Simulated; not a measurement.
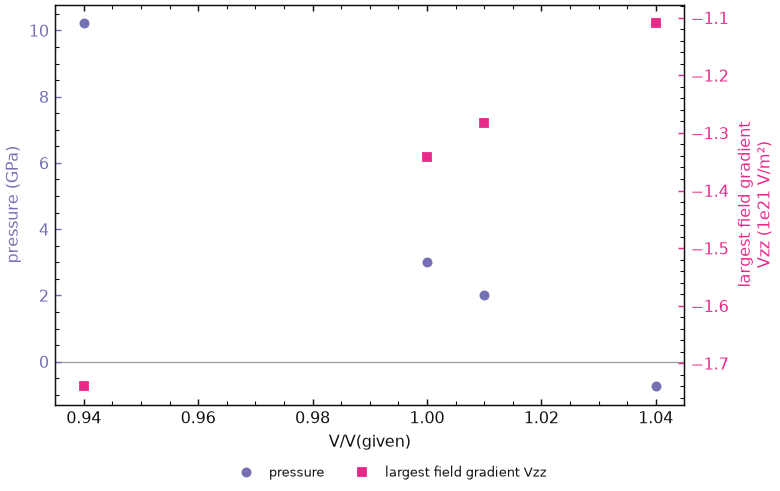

Plotted: pressure and largest field gradient Vzz against V/V(given) for ZrS₂, space group P-3m1 (No. 164).

Structure:
```cif
data_structure
_symmetry_space_group_name_H-M 'P 1'
_symmetry_Int_Tables_number 1
_cell_length_a 3.6300
_cell_length_b 3.6300
_cell_length_c 5.8500
_cell_angle_alpha 90.000
_cell_angle_beta 90.000
_cell_angle_gamma 120.000
_cell_volume 66.76
loop_
_atom_site_label
_atom_site_type_symbol
_atom_site_fract_x
_atom_site_fract_y
_atom_site_fract_z
_atom_site_occupancy
Zr1 Zr 0.00000 0.00000 0.00000 1
S1 S 0.33333 0.66667 0.24920 1
S2 S 0.66667 0.33333 0.75080 1
```

How it was computed, with an electronic-structure code: periodic Kohn-Sham DFT of a crystal at fixed atoms, scaled to the stated factor times the given cell; pressure positive in compression. Level: PBE.

```json
{"setting": "method", "value": "frozen-core PAW"}
{"setting": "relativity", "value": "scalar"}
{"setting": "k mesh", "value": "10×10×5"}
{"setting": "occupations", "value": "Fermi–Dirac"}
{"setting": "smearing width", "value": "0.01 eV"}
{"setting": "wave cutoff", "value": "420 eV"}
{"setting": "PAW set", "value": "soft_2"}
```

V(given) is 22.25 Å³/atom.

The point at V/V(given) 0.98 is left out of the plot. What does the calculation give there?

| V/V(given) | pressure (GPa) | largest field gradient Vzz (1e21 V/m²) |
| --- | --- | --- |
| 0.98 | 5.2 | −1.468 |

Note: shape and atomic fractions are frozen while scaling, which makes layered, chain and framework solids too stiff.

Cost: 5 timed runs behind this (inputs of 3 atoms) took 3.6 to 46 s of wall time each (median 4.4 s), on one thread of Intel Xeon Platinum 8259CL (Skylake/Cascade Lake) or Intel Xeon Platinum 8488C (Sapphire Rapids). Launch command of the longest: `dft run input.yaml --threads 1 --pin off --max-ram 3072MiB --backend cpu --events-out ev --progress --plain --runs-dir out`. The hosts were shared, and the program was a development build.
